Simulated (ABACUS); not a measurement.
# Energy of EuO along an even scaling of the cell

System: EuO (Fm-3m, 2 atoms in the cell).
Method: Kohn-Sham DFT of a periodic cell, PBE, PseudoDojo NC SR 0.4.1 PBE standard, lanthanides 3+ (f in core), spin-polarised (ABACUS 3.10.1).

The 7 runs differ only in the geometry, by an even scaling of the cell at fixed fractional positions. The structure derives from an entry of the Crystallography Open Database.

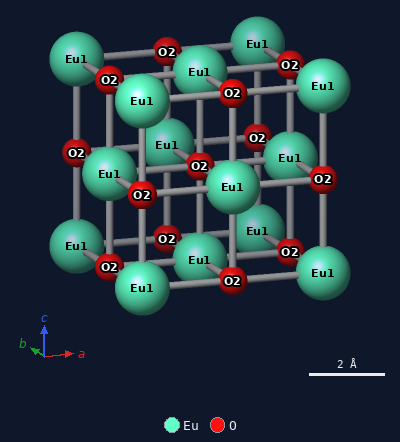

Figure 1. The structure of run 4 (ball-and-stick view of the cell 4 times as large as that of the calculation, set on its symmetry axes, seen slightly off an axis; atoms are numbered from 1 in the order of the input).

## Input of run 4
```
INPUT_PARAMETERS
suffix              EuO
calculation         scf
basis_type          pw
pseudo_dir          ./
symmetry            1
dft_functional      pbe
ecutwfc             84
pseudo_rcut         10
nspin               2
nbands              13
ks_solver           dav
smearing_method     fd
smearing_sigma      0.00367493
scf_thr             1e-08
scf_nmax            100
mixing_type         broyden
mixing_beta         0.4
cal_force           1
cal_stress          1
kpar                4
```

## File STRU of run 4
```
ATOMIC_SPECIES
Eu 151.9640 Eu.upf
O 15.9990 O.upf

LATTICE_CONSTANT
1.8897261246

LATTICE_VECTORS
0.0000000000 2.5719500000 2.5719500000
2.5719500000 0.0000000000 2.5719500000
2.5719500000 2.5719500000 0.0000000000

ATOMIC_POSITIONS
Direct

Eu
0.0
1
0.0000000000 0.0000000000 0.0000000000 1 1 1 mag 0

O
0.0
1
0.5000000000 0.5000000000 0.5000000000 1 1 1 mag 0
```

## File KPT of run 4
```
K_POINTS
0
Gamma
9 9 9 0 0 0
```

Command:
```bash
OMP_NUM_THREADS=1 mpirun -np 4 abacus > log
```

Lattice vectors (Å) and fractional positions of run 4:
```
   0.000000    2.571950    2.571950
   2.571950    0.000000    2.571950
   2.571950    2.571950    0.000000
Eu  0.000000  0.000000  0.000000
O   0.500000  0.500000  0.500000
```

Run 3 differs from it as follows:
```diff
-0.0000000000 2.5719500000 2.5719500000
-2.5719500000 0.0000000000 2.5719500000
-2.5719500000 2.5719500000 0.0000000000
+0.0000000000 2.5546880705 2.5546880705
+2.5546880705 0.0000000000 2.5546880705
+2.5546880705 2.5546880705 0.0000000000
```

## Results, with one run withheld

```tsv
run	volume per atom (Å³)	free energy per atom, from the lowest run given (meV)	pressure (GPa)
1	15.992	0.00	−9.22
2	16.333	21.73	−11.24
3	16.673	?	?
4	17.013	76.52	−14.36
5	17.354	108.14	−15.44
6	17.694	141.95	−16.43
7	18.034	177.72	−17.24
```

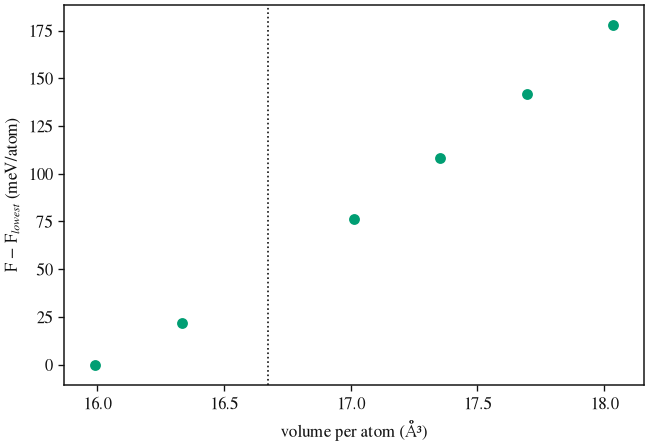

Figure 2. Free energy per atom of the runs given; the dotted line marks run 3.

What should run 3 give?

A cubic polynomial in V^(−2/3) (the Birch–Murnaghan form), fitted to the 6 runs given, misses them by at most 0.10 meV per atom. With x = V^(−2/3) − 0.15099 Å⁻², it reads F = 79.225 − 15250 x + 4.545e+05 x² + 4.116e+06 x³ (meV per atom). At run 3 it gives 47.48 meV per atom, and the run itself gives 47.45. The slope of the fit gives a pressure −dF/dV of −12.92 GPa there, and the run prints −12.98 GPa. The two needn't agree exactly: the fit is approximate, and the printed stress carries an error of its own. The fit has no minimum inside this range.

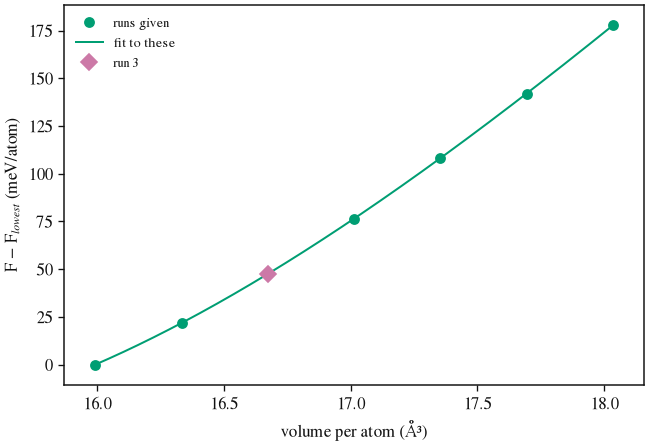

Figure 3. The fit and the withheld run.

## Some lines of the output (run 3)
```
[...]
 E_Fermi        1.0109753075         13.7550247190
 E_Fermi        1.0112604431         13.7589041887
 E_Fermi        1.0115264904         13.7625239472
 E_Fermi        1.0118332290         13.7666973402
 E_Fermi        1.0121440780         13.7709266574
 E_Fermi        1.0122046627         13.7717509556
 E_Fermi        1.0122054618         13.7717618277
 E_Fermi        1.0122029215         13.7717272640
 E_KS(sigma->0) -115.0450779824      -1565.2685874155
 E_Fermi        1.0122040146         13.7717421369
 final etot is -1565.2726423 eV
 EFERMI = 13.771742137 eV
 TOTAL-PRESSURE: -129.838583 KBAR
 !FINAL_ETOT_IS -1565.2726422610453483 eV
```

Notes: Points of doubt noted for this run: f electrons in core.

Cost: 7 timed runs behind this (PBE equation of state; inputs of 2 atoms) took 9.5 to 11 s of wall time each (median 11 s), on 4 MPI ranks of Intel Xeon Gold 6455B (Sapphire Rapids). The hosts were shared with other jobs.
